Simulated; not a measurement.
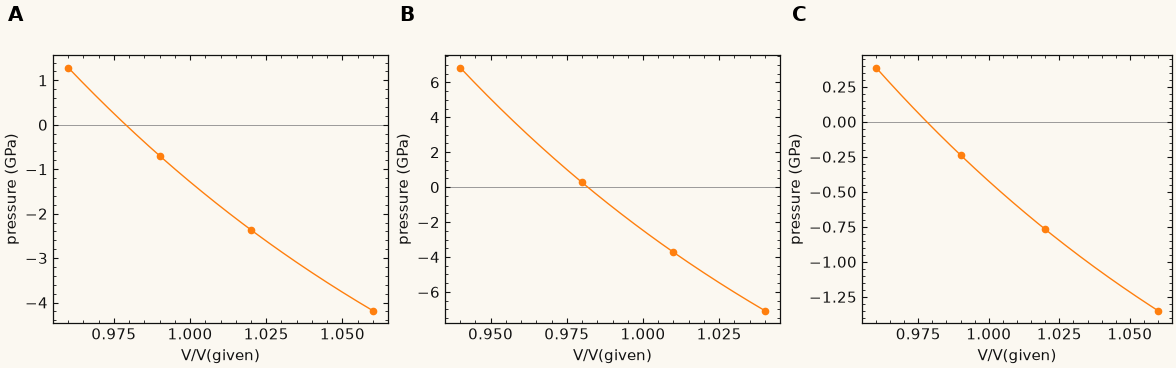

Each panel shows the pressure against V/V(given) for one of these solids: K₂S, Fm-3m (No. 225), 33.6 Å³/atom; TaGa₃, I4/mmm (No. 139), 15.7 Å³/atom; YIn₃, Pm-3m (No. 221), 24.3 Å³/atom.

How it was computed, with an electronic-structure code: periodic Kohn-Sham DFT of a crystal at fixed atoms, scaled to the stated factor times the given cell; pressure positive in compression, energy less spherical unpolarised free atoms. Level: PBEsol.

Question: Which panel belongs to which solid?

Answer: A is YIn₃ (pressure from −4.184 GPa to 1.289 GPa); B is TaGa₃ (pressure from −7.1 GPa to 6.8 GPa); C is K₂S (pressure from −1.349 GPa to 0.387 GPa).

For TaGa₃, limits of the calculation: PAW files made with PBE; field gradient without spin-orbit coupling on heavy atoms; no gap: field gradients move with the k mesh; no spin-orbit coupling on heavy atoms; the atomic fractions, and in a volume scan the shape, are frozen while scaling, which makes layered, chain and framework solids too stiff.

For YIn₃, limits of the calculation: PAW files made with PBE; field gradient without spin-orbit coupling on heavy atoms; no gap: field gradients move with the k mesh.

Cost: 12 timed runs behind this (inputs of 3 to 4 atoms) needed 4.8 to 39 s of wall time each (median 8.9 s), on one thread of Arm Neoverse V1 or Intel Xeon Platinum 8488C (Sapphire Rapids). The hosts were shared, so the times are rough. The program was a development build.
